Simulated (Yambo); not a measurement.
System: diamond-type C, space group Fd-3m, 2 atoms in the primitive cell, volume scaled by a factor 0.96; cubic a = 3.519 Å. Starting point: PBE, SG15 PBE 1.2, no spin polarisation, no spin-orbit coupling, 6×6×6 k mesh, 952 eV cutoff, fixed occupations (Yambo). Many-body step: HF with cutoff of exchange and Vxc 70 Ry.

In PBE the smallest gap over these k points is 4.29 eV, with direct gaps of 5.71 eV at Γ and 9.81 eV at (0.00, 0.33, 0.33).

What does HF give?

Answer. Over the k points that were corrected, the smallest gap goes from 4.29 eV in PBE (Γ to (0.00, 0.33, 0.33)) to 12.08 eV in HF (Γ to (0.00, 0.33, 0.33)), a change of +7.79 eV (+181 %). Counted from the valence top, the lowest empty level moves by +8.45 eV at Γ and +7.79 eV at (0.00, 0.33, 0.33): a spread of 0.66 eV on a mean of 8.12 eV, so one scissor shift doesn't describe this level. The top filled level also moves against the valence top, by −2.04 eV at (0.00, 0.33, 0.33).

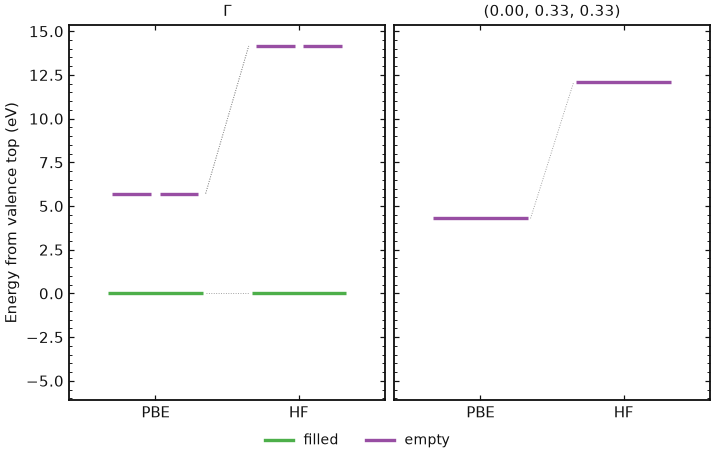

Levels at Γ and (0.00, 0.33, 0.33) in PBE and in HF, each set counted from its own valence top. Only the states that were corrected are drawn, so degenerate partners can be missing.

| k point | PBE direct gap (eV) | HF direct gap (eV) |
| --- | --- | --- |
| Γ | 5.71 | 14.16 |
| (0.00, 0.33, 0.33) | 9.81 | 19.64 |

Hartree-Fock has no screening and overstates gaps by far. The k mesh is coarse (spacing up to 0.52 Å⁻¹), so the values aren't converged. Diamond is metastable; the stable form of carbon is graphite.

The Yambo run behind this (2 atoms in its input) took 0.74 s on one thread of Arm Neoverse V1. The host was shared, so the time is rough. The ground-state run before it isn't counted.
